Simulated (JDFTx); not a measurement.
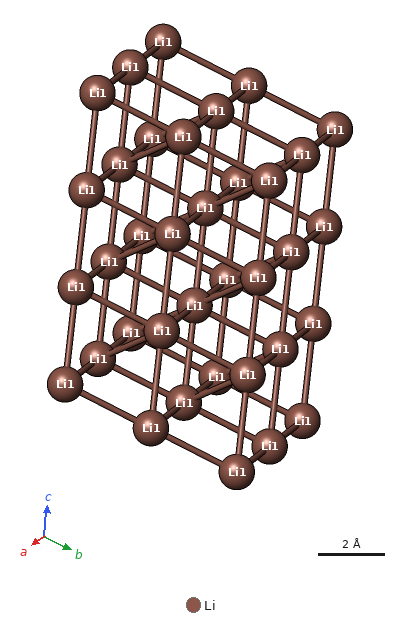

*The structure as given in the input (ball-and-stick view of the cell of the calculation, repeated 2 × 2 × 3, seen slightly off an axis; atoms are numbered from 1 in the order of the input).*

**Geometry relaxation, with input and output: Li**

The run: geometry relaxation of Li (I4/mmm, 1 atom in the cell). Method and program: Kohn-Sham DFT of a periodic cell, PBE, PseudoDojo-SR-PBE-0.5-standard, no spin polarisation (JDFTx 1.7.0 (patched build)).

The structure derives from an entry of the Crystallography Open Database. It belongs to a series of runs on one base structure; here: relaxed cell strained by -0.01 in Voigt component 1.

**Log**
```
*************** JDFTx 1.7.0 (patched build) ***************

Input parsed successfully to the following command list (including defaults):
[... the input with its defaults ...]

---------- Setting up symmetries ----------

Found 16 point-group symmetries of the bravais lattice
Found 16 space-group symmetries with basis
Applied RMS atom displacement 0 bohrs to make symmetries exact.

---------- Initializing the Grid ----------
R =
[     -3.21271      3.21271      3.21271  ]
[      3.24516     -3.24516      3.24516  ]
[      3.24516      3.24516     -3.24516  ]
unit cell volume = 135.333
G =
[ 1.80305e-18   0.968086   0.968086  ]
[   0.977864 -3.00965e-18   0.968086  ]
[   0.977864   0.968086 -3.00965e-18  ]
Minimum fftbox size, Smin = [  32  32  32  ]
Chosen fftbox size, S = [  32  32  32  ]

---------- Exchange Correlation functional ----------
Initalized PBE GGA exchange.
Initalized PBE GGA correlation.

---------- Setting up pseudopotentials ----------
Width of ionic core gaussian charges (only for fluid interactions / plotting) set to 0

Reading pseudopotential file 'pseudo/Li.upf':
  'Li' pseudopotential, 'PBE' functional
  Generated using ONCVPSP code by D. R. Hamann
  3 valence electrons, 2 orbitals, 4 projectors, 1001 radial grid points, with lMax = 1
    1S    l: 0   occupation:  2.0   eigenvalue: -1.905623
    2S    l: 0   occupation:  1.0   eigenvalue: -0.105624
  Core radius for overlap checks: 1.34 bohrs.

Initialized 1 species with 1 total atoms.

Folded 1 k-points by 11x11x11 to 1331 k-points.

---------- Setting up k-points, bands, fillings ----------
Reduced to 126 k-points under symmetry.
Computing the number of bands and number of electrons
Calculating initial fillings.
nElectrons:   3.000000   nBands: 6   nStates: 126

----- Setting up reduced wavefunction bases (one per k-point) -----
average nbasis = 1454.597 , ideal nbasis = 1454.789

---------- Setting up ewald sum ----------
Optimum gaussian width for ewald sums = 2.019437 bohr.
Real space sum over 2197 unit cells with max indices [  6  6  6  ]
Reciprocal space sum over 2197 terms with max indices [  6  6  6  ]

---------- Allocating electronic variables ----------
Initializing wave functions:  linear combination of atomic orbitals
Note: number of bands (6) exceeds available atomic orbitals (2)
Li pseudo-atom occupations:   s ( 2 1 )
	FillingsUpdate:  mu: +0.067816239  nElectrons: 3.000000
LCAOMinimize: Iter:   0  F: -7.1904784798038506  |grad|_K:  5.683e-05  alpha:  1.000e+00
	FillingsUpdate:  mu: +0.067827106  nElectrons: 3.000000
LCAOMinimize: Iter:   1  F: -7.1904852669447390  |grad|_K:  8.146e-07  alpha:  9.276e-01  linmin: -4.105e-02  cgtest:  3.787e-01
LCAOMinimize: Encountered beta<0, resetting CG.
	FillingsUpdate:  mu: +0.067827025  nElectrons: 3.000000
LCAOMinimize: Iter:   2  F: -7.1904852684582670  |grad|_K:  1.369e-08  alpha:  1.006e+00  linmin: -2.691e-04  cgtest:  2.068e-03
	FillingsUpdate:  mu: +0.067827022  nElectrons: 3.000000
LCAOMinimize: Iter:   3  F: -7.1904852684585956  |grad|_K:  1.607e-09  alpha:  8.305e-01  linmin: -1.519e-01  cgtest:  9.863e-01
LCAOMinimize: Encountered beta<0, resetting CG.
LCAOMinimize: Converged (|Delta F|<1.000000e-06 for 2 iters).

-------- Electronic minimization -----------
Will mix electronic density at each iteration.
	FillingsUpdate:  mu: +0.067827022  nElectrons: 3.000000
	FillingsUpdate:  mu: +0.036047617  nElectrons: 3.000000
SCF: Cycle:  0   F: -7.204359395477211   dF: -1.387e-02   |Residual|: 5.891e-03   |deigs|: 1.873e-01
	FillingsUpdate:  mu: +0.036247843  nElectrons: 3.000000
SCF: Cycle:  1   F: -7.204394571093103   dF: -3.518e-05   |Residual|: 3.857e-03   |deigs|: 5.015e-03
	FillingsUpdate:  mu: +0.036768806  nElectrons: 3.000000
SCF: Cycle:  2   F: -7.204395528101175   dF: -9.570e-07   |Residual|: 3.570e-04   |deigs|: 2.027e-03
	FillingsUpdate:  mu: +0.036731925  nElectrons: 3.000000
SCF: Cycle:  3   F: -7.204395560552049   dF: -3.245e-08   |Residual|: 1.172e-04   |deigs|: 3.300e-04
	FillingsUpdate:  mu: +0.036727760  nElectrons: 3.000000
SCF: Cycle:  4   F: -7.204395565129525   dF: -4.577e-09   |Residual|: 6.914e-05   |deigs|: 2.086e-04
	FillingsUpdate:  mu: +0.036719398  nElectrons: 3.000000
SCF: Cycle:  5   F: -7.204395566015633   dF: -8.861e-10   |Residual|: 8.932e-06   |deigs|: 1.553e-04
	FillingsUpdate:  mu: +0.036718736  nElectrons: 3.000000
SCF: Cycle:  6   F: -7.204395566039898   dF: -2.426e-11   |Residual|: 4.621e-06   |deigs|: 1.087e-04
	FillingsUpdate:  mu: +0.036718679  nElectrons: 3.000000
SCF: Cycle:  7   F: -7.204395566046598   dF: -6.700e-12   |Residual|: 3.543e-06   |deigs|: 4.342e-04
SCF: Converged (|Delta E|<1.000000e-10 for 2 iters).

Setting wave functions to eigenvectors of Hamiltonian

# Stress tensor in Cartesian coordinates [Eh/a0^3]:
[ -3.94082e-06            0            0  ]
[            0 -4.43648e-06            0  ]
[            0            0 -4.43648e-06  ]

# Ionic positions in lattice coordinates:
ion Li   0.000000000000000   0.000000000000000   0.000000000000000 1

# Forces in Cartesian coordinates:
force Li  -0.000000000000000  -0.000000000000000   0.000000000000000 1

# Energy components:
   Eewald =       -2.5316893329489951
       EH =        1.7908315383898950
     Eloc =       -5.3610903742822114
      Enl =       -4.6488588588951254
      Exc =       -1.6702104692896633
       KE =        5.2167562723109864
-------------------------------------
     Etot =       -7.2042612247151148
       TS =        0.0001343413314828
-------------------------------------
        F =       -7.2043955660465979

IonicMinimize: Iter:   0  F: -7.204395566046598  |grad|_K:  0.000e+00
IonicMinimize: Converged (|grad|_K<2.000000e-05).

#--- Lowdin population analysis ---
# oxidation-state Li +0.087

Dumping 'run.eigStats' ...
	eMin: -1.672517 at state 0 ( [ +0.000000 +0.000000 +0.000000 ] spin 0 )
	HOMO: +0.036378 at state 74 ( [ +0.090909 -0.363636 -0.181818 ] spin 0 )
	mu  : +0.036719
	LUMO: +0.036823 at state 5 ( [ +0.000000 +0.000000 +0.454545 ] spin 0 )
	eMax: +0.870363 at state 85 ( [ +0.181818 +0.272727 +0.272727 ] spin 0 )
	HOMO-LUMO gap: +0.000445
	Optical gap  : +0.132095 at state 35 ( [ +0.000000 +0.454545 -0.454545 ] spin 0 )
Done!
```

This output came from the following input.

**Input**
```
lattice \
   -3.2127084042     3.2127084042     3.2127084042 \
    3.2451600043    -3.2451600043     3.2451600043 \
    3.2451600043     3.2451600043    -3.2451600043
coords-type Lattice
ion Li     0.0000000000     0.0000000000     0.0000000000 1

ion-species pseudo/Li.upf
elec-cutoff 37
elec-ex-corr gga-PBE
kpoint-folding 11 11 11
elec-smearing Fermi 0.0018374661
elec-n-bands 6
electronic-SCF nIterations 100 energyDiffThreshold 1e-10
electronic-minimize nIterations 30 energyDiffThreshold 1e-7
forces-output-coords Cartesian
ionic-minimize nIterations 20 energyDiffThreshold 1e-8 knormThreshold 2e-5

dump-name run.$VAR
dump End Ecomponents EigStats BandEigs Kpoints Forces Stress
```

Command:
```bash
jdftx -c 1 -i Li.in -o Li.out
```

**Key numbers**

| quantity | value |
| --- | --- |
| outcome | converged |
| space group (tolerance 0.01 Å) | I4/mmm (139) |
| electrons treated | 3 |
| free energy | −196.0416 eV |
| Fermi energy | 0.999 eV |
| gap on the k-point mesh | none (metallic) |
| pressure | 0.13 GPa |
| final volume | 20.05 Å³ |
| largest force (length of the vector) | under 0.001 eV/Å |
| hardware | 1 thread of Arm Neoverse V2, 24 GiB of memory available, shared host |
| wall time | 15 s |
| peak memory | 0.07 GiB |
